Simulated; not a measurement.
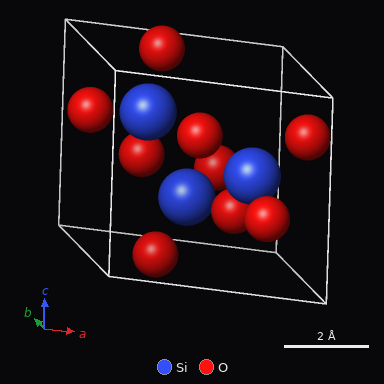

The figure gives a spheres-only picture of the atoms, viewed slightly off an axis. The parallelepiped is the simulation cell.

The calculation's input:
```yaml
crystal:
  lattice:
    - [3.962121883, 2.2875321357, 2.6064795585]
    - [-3.962121883, 2.2875321357, 2.6064795585]
    - [0.0, -4.5750642714, 2.6064795585]
  atoms:
    - { symbol: Si, position: [0.7080341616, 0.2773175546, 0.5132358292] }
    - { symbol: Si, position: [0.5132358292, 0.7080341616, 0.2773175546] }
    - { symbol: Si, position: [0.2773175546, 0.5132358292, 0.7080341616] }
    - { symbol: O, position: [0.2922138552, 0.674152339, 0.4653178309] }
    - { symbol: O, position: [0.4653178309, 0.2922138552, 0.674152339] }
    - { symbol: O, position: [0.674152339, 0.4653178309, 0.2922138552] }
    - { symbol: O, position: [0.9802613529, 0.378753334, 0.7117807422] }
    - { symbol: O, position: [0.7117807422, 0.9802613529, 0.378753334] }
    - { symbol: O, position: [0.378753334, 0.7117807422, -0.0197386471] }
basis:
  ecutwfc: 420
kpoints:
  mp_grid: { grid: [6, 6, 6] }
hamiltonian:
  xc: lda
scf:
  occupations: { method: gaussian, width: 0.05 }
output:
  forces: true
  stress: true
  eigenvalues: true
```
Run as:
```sh
dft run input.yaml --threads 2 --pin off --max-ram 5120MiB --backend cpu --events-out ev --progress --plain --runs-dir out
```

The calculation used DFT LDA, scalar-relativistic, plane waves, PAW, with E_cut = 420 eV, k-point mesh 6×6×6, Gaussian smearing of 0.05 eV, no spin polarisation.

What does the calculation say: metal or gapped?

Answer. An insulator at this level, with a gap of 5.55 eV on the k-mesh (the true edges may lie between mesh points, so the gap can be somewhat smaller).

What pressure does the calculation give for this cell?

Answer. The computed pressure is -5.3 GPa (stretched: it would shrink). The stress isn't hydrostatic: its largest component is 7.4 GPa in size.

The cell started as a structure listed in the Materials Project. The cell was then strained or its atoms displaced on purpose. It went into a calculation with the program.

At this level of theory the run's own cell isn't at rest (stretched, at -5 GPa and forces up to 0.7 eV/Å), so its distances can differ from those at equilibrium, the more so the softer the solid.

Run time: the LDA single point behind this (9 atoms in its input) took 7.3 s of wall time on 2 threads of Intel Xeon Platinum 8259CL (Skylake/Cascade Lake), with a peak memory of 0.47 GiB. The host was shared with other jobs. The program was a development build.
